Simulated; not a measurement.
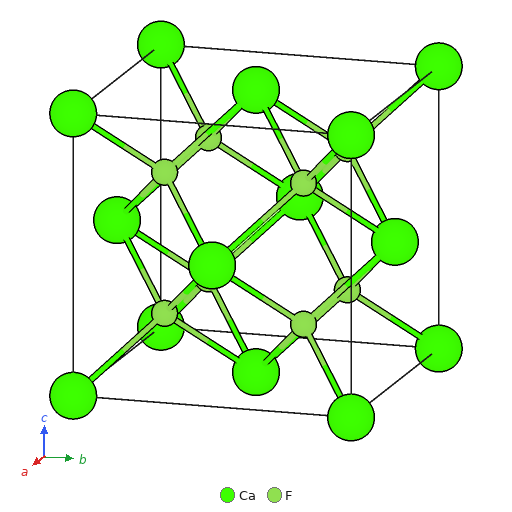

System: CaF₂, space group Fm-3m (No. 225). The picture shows the conventional cell.

Input of the run:
```
crystal:
  lattice:
    - [0.0, 2.6726160172, 2.6726160172]
    - [2.6726160172, 0.0, 2.6726160172]
    - [2.6726160172, 2.6726160172, 0.0]
  atoms:
    - { symbol: Ca, position: [0.0, 0.0, 0.0] }
    - { symbol: F, position: [0.25, 0.25, 0.25] }
    - { symbol: F, position: [0.75, 0.75, 0.75] }
basis:
  ecutwfc: 420
kpoints:
  mp_grid: { grid: [8, 8, 8] }
hamiltonian:
  xc: pbesol
scf:
  occupations: { method: fixed }
output:
  eigenvalues: true
phonons:
  method: dfpt
  dielectric: true
  rigid_motions: translations
  eigenvectors: true
```

Command:
```bash
dft run input.yaml --threads 1 --pin off --max-ram 3072MiB --backend cpu --events-out ev --progress --plain --runs-dir out
```

Method: infrared-active and silent optical phonons at the zone centre of an insulator with atoms at rest in the given cell, intensity summed over the level, zero macroscopic field, imaginary frequencies are negative; PAW. Level: PBEsol, no spin polarisation.

wave cutoff 420 eV; k mesh 8×8×8; occupations fixed; pressure 4 GPa.

Predict the infrared spectrum of the zone-centre phonons.

The strongest infrared line is at 277.9 cm⁻¹, the only infrared-active level.

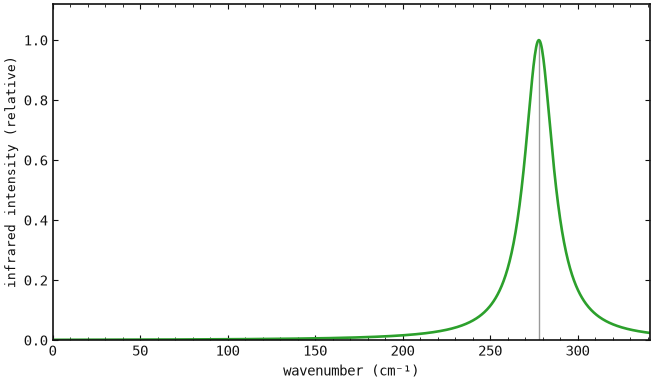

Lines are broadened by Lorentzians of 20 cm⁻¹ full width; the spectrum is scaled to its strongest line. These are zero-field (TO) frequencies; inactive modes don't show.

A run of the PBEsol phonon calculation behind this took 31 s (wall time) on one thread of Intel Xeon Platinum 8259CL (Skylake/Cascade Lake), with a peak memory of 0.58 GiB. The host was shared with other jobs. The program was a development build.
